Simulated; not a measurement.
## HfTe₂: single-point calculation

HfTe₂ (slab, 6 atoms in the cell), computed with DFT PBE+D3(BJ), scalar-relativistic, plane waves, PAW, no spin polarisation.

The structure derives from a Materials Project entry.

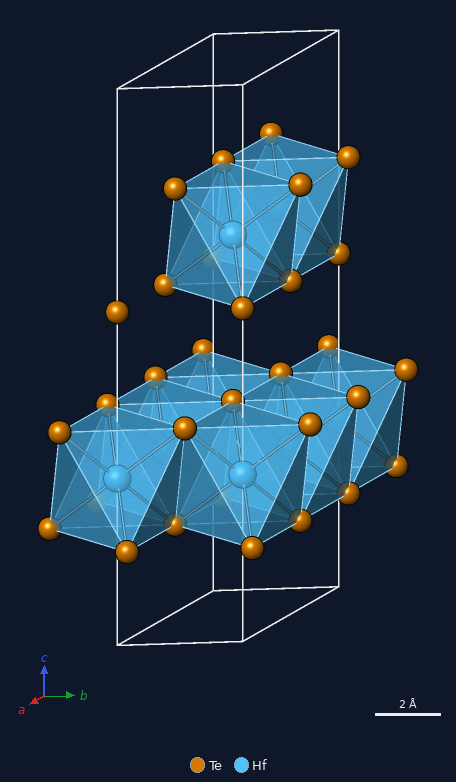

The structure (polyhedral view of the 2 × 1 repeat of the cell, with the vacuum cut short, seen slightly off an axis; polyhedra are completed across the faces of the cell).

Results in brief

```tsv
quantity	value
outcome	converged
electrons treated	116
free energy	−59369.5940 eV
work function, top face	4.76 eV
work function, bottom face	4.75 eV
Fermi energy	4.121 eV
gap on the k-point mesh	none (metallic)
work function (upper face)	4.76 eV
largest force (length of the vector)	0.051 eV/Å
hardware	1 thread of Arm Neoverse V1, 24 GiB of memory available, shared host
wall time	27 s
peak memory	0.58 GiB
```

Remarks

Spin–orbit coupling is left out, which matters for Hf.

The input
```yaml
crystal:
  lattice:
    - [3.9028791996, 0.0, 0.0]
    - [-1.9514395998, 3.3799925348, 0.0]
    - [0.0, 0.0, 24.6848778729]
  atoms:
    - { symbol: Te, position: [0.6666666667, 0.3333333333, 0.1822978434] }
    - { symbol: Hf, position: [0.0, 0.0, 0.255063829] }
    - { symbol: Te, position: [0.3333333333, 0.6666666667, 0.3278298146] }
    - { symbol: Te, position: [1.0, 1.0, 0.4688068135] }
    - { symbol: Hf, position: [0.3333333333, 0.6666666667, 0.5415727991] }
    - { symbol: Te, position: [0.6666666667, 1.3333333333, 0.6143387847] }
basis:
  ecutwfc: 420
kpoints:
  mp_grid: { grid: [9, 9, 1] }
hamiltonian:
  xc: pbe
  dispersion: d3bj
scf:
  occupations: { method: gaussian, width: 0.1 }
output:
  forces: true
  eigenvalues: true
efield:
  axis: 3
  dipole_correction: true
  ramp_width: 0.04
```

Command:
```bash
dft run input.yaml --threads 1 --pin off --max-ram 3072MiB --backend cpu --events-out ev --progress --plain --runs-dir out
```

What the program printed
```
Engine: dft, aarch64-unknown-linux-gnu
Pseudopotentials: kind: paw
Pseudopotential: Te, paw, valence charge 16, recommended cutoff 420 eV (normal), Te.paw
Pseudopotential: Hf, paw, valence charge 26, recommended cutoff 420 eV (normal), Hf.paw
Functional definition: PBE
  parameter kappa = 0.804
  parameter beta = 0.06672455060314922
  exchange = pbe_x(kappa = kappa, mu = beta*pi^2/3)
  correlation = pbe_c(beta = beta)
Crystal: 6 atoms, lattice volume = 325.636 Å³
Basis set: ecut = 420 eV, 6455 PW (Γ), exchange–correlation on 54×54×360 points (8 copies of the dense FFT grid, shifted against one another)
Bands: 70, of which v1, the nominal top of the filled ones, is band 58 counted from 1 (57 counted from 0)
Symmetry: 6 space group operations
k-points: 12 of 81 (time reversal used)
Non-local potential: Te, projectors of the file, l = 0: 2, l = 1: 2, l = 2: 2, l = 3: 2
Non-local potential: Hf, projectors of the file, l = 0: 3, l = 1: 2, l = 2: 2, l = 3: 3
PAW form: soft (Blöchl's): semilocal exchange-correlation on the pseudo side does not see the compensation charge
PAW one-centre angular grid: Te, 590 points (default); XC on 64 Gauss nodes
PAW one-centre angular grid: Hf, 590 points (default); XC on 64 Gauss nodes
Initial density: superposition of atomic densities (neutral atoms: chi_scale 0, normalization atom), corrected by the library's trained network
Initial wavefunctions: pseudopotential atomic-orbital guess
Functional: x = pbe(κ = 0.804, μ = 0.2195149727645171), c = pbe(β = 0.06672455060314922)
SCF iter   1: F=—  HF=-59369.595562 eV  |F-HF|=—  |Δ(HF+E_count)|=         —  Δρ=1.27e-3  dr2=3.37e-2  ethr=1.77e-3  p=-0.000 e·Å  D=-2.74e-6 V/Å  ΔV_dip=0.00 eV  dr2_dipole=2.05e-5  V_vac-E_F(+/−)=4.61/4.61 eV  ⟨swp⟩=7.8  Hψ=3231  notcnv=0  defer=3
efield: sawtooth ramp at fractional position 0.8783 (placed from the atoms, in the widest stretch of the axis that holds none; the zero of the levels goes with the place), width 0.0400; the density the first Hamiltonian is built on has a dipole p = -0.000 e·Å; the dipole correction subtracts the counter field D = -2.74e-6 V/Å, which shifts the + side's vacuum level by +0.00 eV against the − side's; the planar-averaged density in the ramp window peaks in size at 3.7e-5 e/Å³
preconditioner: auto → LDOS  [metal: Δε(μ)=0.076 eV  Ē_g=11.403 eV  σ=0.100 eV  W_gap=0.39  n_scr=84 (ndim 8)  ℏωp=15.9 eV  f_vac=0.448  D(μ)=2.65/eV (n_scr^D=8)  β→1.0]
SCF iter   2: F=—  HF=-59369.599944 eV  |F-HF|=—  |Δ(HF+E_count)|=   4.38e-3  Δρ=1.33e-3  dr2=3.66e-2  ethr=2.91e-5  p=-0.000 e·Å  D=-1.56e-4 V/Å  ΔV_dip=0.00 eV  dr2_dipole=4.27e-5  V_vac-E_F(+/−)=4.90/4.90 eV  ⟨swp⟩=2.6  Hψ=1539  notcnv=0  defer=38
SCF iter   3: F=—  HF=-59369.594074 eV  |F-HF|=—  |Δ(HF+E_count)|=   5.87e-3  Δρ=3.61e-4  dr2=7.00e-4  ethr=2.91e-5  p=0.000 e·Å  D=1.59e-5 V/Å  ΔV_dip=-0.00 eV  dr2_dipole=4.29e-6  V_vac-E_F(+/−)=4.75/4.75 eV  ⟨swp⟩=2.0  Hψ=1324  notcnv=0  defer=38
SCF iter   4: F=—  HF=-59369.593941 eV  |F-HF|=—  |Δ(HF+E_count)|=   1.34e-4  Δρ=1.02e-4  dr2=3.69e-5  ethr=6.03e-7  p=-0.000 e·Å  D=-2.11e-5 V/Å  ΔV_dip=0.00 eV  dr2_dipole=2.68e-8  V_vac-E_F(+/−)=4.75/4.75 eV  ⟨swp⟩=2.0  Hψ=1344  notcnv=0  defer=38
SCF iter   5: F=—  HF=-59369.593965 eV  |F-HF|=—  |Δ(HF+E_count)|=   2.44e-5  Δρ=1.71e-5  dr2=1.46e-6  ethr=3.18e-8  p=0.000 e·Å  D=1.20e-5 V/Å  ΔV_dip=-0.00 eV  dr2_dipole=3.99e-8  V_vac-E_F(+/−)=4.75/4.75 eV  ⟨swp⟩=2.2  Hψ=1347  notcnv=0  defer=38
SCF iter   6: F=—  HF=-59369.593966 eV  |F-HF|=—  |Δ(HF+E_count)|=   7.65e-7  Δρ=9.59e-6  dr2=4.60e-7  ethr=1.26e-9  p=-0.000 e·Å  D=-8.12e-6 V/Å  ΔV_dip=0.00 eV  dr2_dipole=1.91e-10  V_vac-E_F(+/−)=4.75/4.75 eV  ⟨swp⟩=2.0  Hψ=1471  notcnv=0  defer=36
SCF iter   7: F=-59369.593966 eV  HF=-59369.593966 eV  |F-HF|=1.21e-8  |Δ(HF+E_count)|=   1.46e-7  Δρ=2.20e-6  dr2=2.68e-8  ethr=8.62e-11  p=0.000 e·Å  D=6.02e-8 V/Å  ΔV_dip=-0.00 eV  dr2_dipole=1.10e-9  V_vac-E_F(+/−)=4.75/4.75 eV  ⟨swp⟩=11.6  Hψ=4376  notcnv=0
SCF 1 converged in 7 iterations: F = -59369.593966 eV  dr2 = 2.68e-8
  greatest PAW one-centre occupation: 0.998 electrons in one spin orbital (limit 2), on the Hf atom at site 4 (counted from 0), in its partial waves of l = 0
SCF converged after 7 iterations
Free energy (F): -59369.593966 eV
Harris-Foulkes:  -59369.593966 eV  (|F-HF|=1.21e-8)
Internal energy: -59369.580679 eV  (E = F + TS)
E sigma→0 (E₀):  -59369.587323 eV
Entropy (-TS):   -0.013287 eV (-2.214 meV/atom)
Fermi energy:    4.120855 eV
Dipole field:    D = -0.000035 V/Å  (p = -0.000063 e·Å, saw-weighted, corrected)
Work function:   Φ+ = 4.7553 eV   Φ− = 4.7544 eV
Levels:          The Fermi level and band energies are counted from a zero that moves with the ramp; work functions are not
--- Per-component energies (eV) ---
  E_band       = -2107.533873
  E_kinetic    = 1564.402177
  E_local      = -102642.998725  (includes V_loc(G=0)·N_el)
  E_nonlocal   = -3728.927206
  E_hartree    = 51158.672155
  E_xc         = -1095.885318
  E_vxc        = -947.236816  (∫ρ·V_xc dr)
  E_paw        = -32503.296599  (= ΣΔE_a)
  E_vpaw       = 1329.884697  (= ΣTr[D̂ρ^β])
  E_aug_tail   = -0.000808  (compensation charges beyond the density's cutoff)
  E_efield     = 0.000000  (sawtooth field / dipole correction)
  E_vefield    = 0.000000  (∫n·V_field dr)
  E_ewald      = 27880.616135
  E_disp       = -2.162491  (pairwise vdW)
  E_smearing   = -0.013287  (= −TS)
  E_closure    = -0.000000  (closes the sum)
  Σ components = -59369.593966   (vs F -59369.593966, Δ=0.00e0)
--- Forces (eV/Å), atoms counted from 1 ---
  atom   1  Te    -0.00000000     0.00000000     0.01671994
  atom   2  Hf     0.00000000    -0.00000000     0.05057958
  atom   3  Te     0.00000000    -0.00000000     0.03233085
  atom   4  Te    -0.00000000     0.00000000    -0.03232292
  atom   5  Hf    -0.00000000     0.00000000    -0.05057834
  atom   6  Te     0.00000000    -0.00000000    -0.01672939
  max |Σ_I F_I| component: 2.84e-7 eV/Å
--- Band table (eV; the first three rows and the last of 12) ---
  k-point 0: bands = ["-58.6532", "-58.6532", "-32.2327", "-32.2327", "-32.2325", "-32.2325", "-32.2136", "-32.2136", "-32.2127", "-32.2127", "-32.2043", "-32.2037", "-32.2023", "-32.2023", "-32.2023", "-32.2023", "-32.1800", "-32.1800", "-32.1800", "-32.1800", "-32.1682", "-32.1682", "-27.2710", "-27.2710", "-27.2651", "-27.2651", "-27.2651", "-27.2651", "-8.6504", "-8.6500", "-8.6249", "-8.6249", "-8.6249", "-8.6244", "-8.6100", "-8.6100", "-8.6100", "-8.6100", "-8.6053", "-8.6053", "-8.6053", "-8.6053", "-7.9521", "-7.8343", "-6.9804", "-6.8052", "-0.7572", "-0.1994", "2.1755", "2.2276", "2.2276", "2.2511", "2.2511", "3.1890", "4.6066", "4.6066", "4.6902", "4.6902", "5.0212", "5.1628", "5.1628", "5.1699", "5.1699", "5.3320", "8.0792", "8.3060", "8.3060", "8.3425", "8.3927", "8.3927"]
  k-point 1: bands = ["-58.6530", "-58.6530", "-32.2327", "-32.2325", "-32.2322", "-32.2320", "-32.2138", "-32.2136", "-32.2130", "-32.2127", "-32.2039", "-32.2034", "-32.2024", "-32.2024", "-32.2017", "-32.2016", "-32.1802", "-32.1802", "-32.1800", "-32.1800", "-32.1679", "-32.1679", "-27.2751", "-27.2751", "-27.2681", "-27.2681", "-27.2672", "-27.2672", "-8.6486", "-8.6482", "-8.6262", "-8.6262", "-8.6231", "-8.6228", "-8.6117", "-8.6115", "-8.6096", "-8.6096", "-8.6076", "-8.6075", "-8.6052", "-8.6052", "-7.8167", "-7.6996", "-6.9253", "-6.7592", "-0.5967", "-0.0542", "1.5260", "1.7935", "2.2573", "2.2894", "2.7255", "3.3034", "3.4140", "3.4961", "4.0318", "4.1063", "4.9758", "5.0835", "5.6264", "5.7118", "5.7588", "5.9389", "7.6444", "7.7566", "8.1580", "8.3039", "8.4480", "8.6676"]
  k-point 2: bands = ["-58.6524", "-58.6524", "-32.2329", "-32.2326", "-32.2308", "-32.2307", "-32.2143", "-32.2136", "-32.2134", "-32.2125", "-32.2030", "-32.2027", "-32.2025", "-32.2023", "-32.2001", "-32.2001", "-32.1808", "-32.1808", "-32.1800", "-32.1800", "-32.1670", "-32.1670", "-27.3002", "-27.3001", "-27.2726", "-27.2726", "-27.2607", "-27.2607", "-8.6444", "-8.6442", "-8.6294", "-8.6294", "-8.6204", "-8.6201", "-8.6142", "-8.6139", "-8.6103", "-8.6102", "-8.6090", "-8.6090", "-8.6046", "-8.6046", "-7.4461", "-7.3321", "-6.7746", "-6.6358", "-0.1697", "0.2715", "0.8964", "1.1438", "1.7991", "1.8392", "2.2714", "2.3233", "2.9031", "3.2453", "3.4567", "3.5426", "4.5945", "4.7178", "5.9971", "6.2200", "6.2890", "6.3715", "7.3624", "7.7418", "8.0975", "8.2881", "9.0163", "9.2343"]
  k-point 11: bands = ["-58.6510", "-58.6510", "-32.2313", "-32.2313", "-32.2300", "-32.2295", "-32.2146", "-32.2137", "-32.2130", "-32.2130", "-32.2009", "-32.2009", "-32.2002", "-32.2001", "-32.1988", "-32.1987", "-32.1816", "-32.1816", "-32.1803", "-32.1803", "-32.1649", "-32.1649", "-27.3226", "-27.3226", "-27.3226", "-27.3226", "-27.2431", "-27.2431", "-8.6370", "-8.6370", "-8.6364", "-8.6364", "-8.6138", "-8.6138", "-8.6137", "-8.6136", "-8.6115", "-8.6114", "-8.6114", "-8.6114", "-8.6050", "-8.6050", "-6.2886", "-6.2886", "-6.2519", "-6.2518", "-0.1083", "-0.1083", "0.3305", "0.4829", "0.4829", "0.5685", "1.4040", "1.4040", "1.9252", "1.9474", "2.0508", "2.0508", "5.8580", "5.8580", "6.0364", "6.2436", "6.2436", "6.3962", "7.7565", "8.0295", "8.0295", "8.4396", "9.0013", "9.0013"]
```

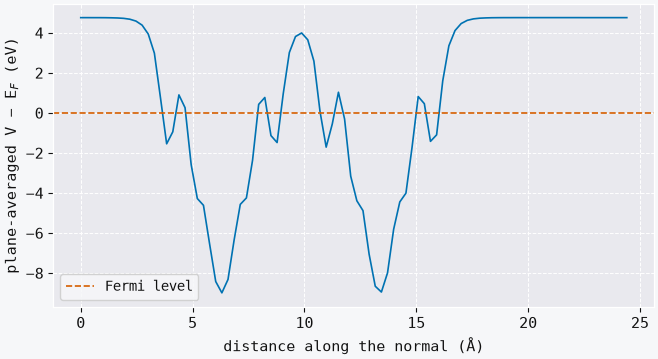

Plane average of the electrostatic potential energy of an electron across the cell, from the Fermi level. The vacuum level lies 4.76 eV above the Fermi level.

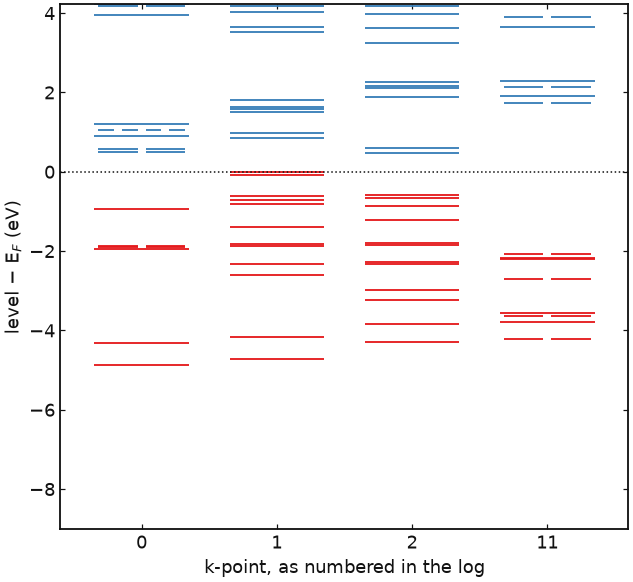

Kohn–Sham levels near the Fermi level (dotted) at the few k-points that the log prints; levels within 0.02 eV of each other stand side by side. The system is metallic on the full mesh.
